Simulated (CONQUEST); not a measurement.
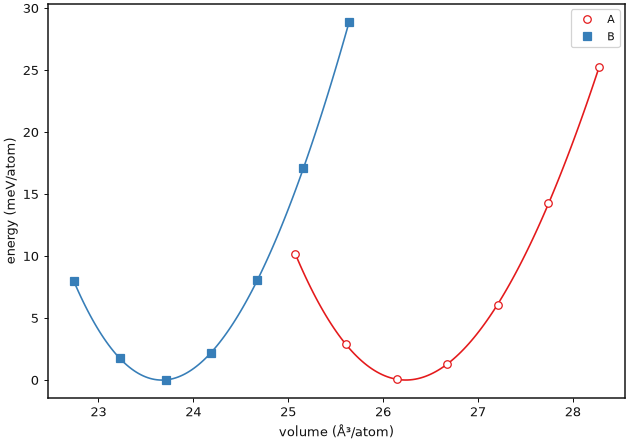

The figure compares two calculations of the energy against volume, each curve from its own zero. The first is for SnS, space group Pnma (No. 62).

The cell holds 8 atoms.

Calculation (CONQUEST 1.3): DFT in numerical atomic orbitals with pseudopotentials, no spin polarisation; energies at scaled volumes of the given cell, shape and fractions fixed, counted from the fit's minimum, third-order Birch-Murnaghan fit. Level: LDA.

- k mesh: 7×6×3
- occupations: Fermi–Dirac
- smearing width: 0.05 eV
- potentials: PseudoDojo NC LDA
- program settings: basis DZP, grid points 40,48,108

In the second, S is replaced by Se on all its sites, which gives SnSe in the same structure. The second calculation uses k mesh 6×6×3.

> Which of A and B is the second calculation, and what did the change do?

A. The equilibrium volume rises from 23.67 to 26.24 Å³/atom (+11 %) and the bulk modulus falls from 65.2 to 58.3 GPa (−11 %).

For both, limits of the calculation: the atomic fractions, and in a volume scan the shape, are frozen while scaling, which makes layered, chain and framework solids too stiff.

V0 and the bulk modulus come from third-order Birch–Murnaghan fits.

Cost: of two timed runs behind this (LDA equation of state), the shorter took 9.4 min of wall time and the longer 14 min, on one thread of Intel Xeon Platinum 8259CL (Skylake/Cascade Lake) or Intel Xeon Platinum 8488C (Sapphire Rapids). The hosts were shared with other jobs.
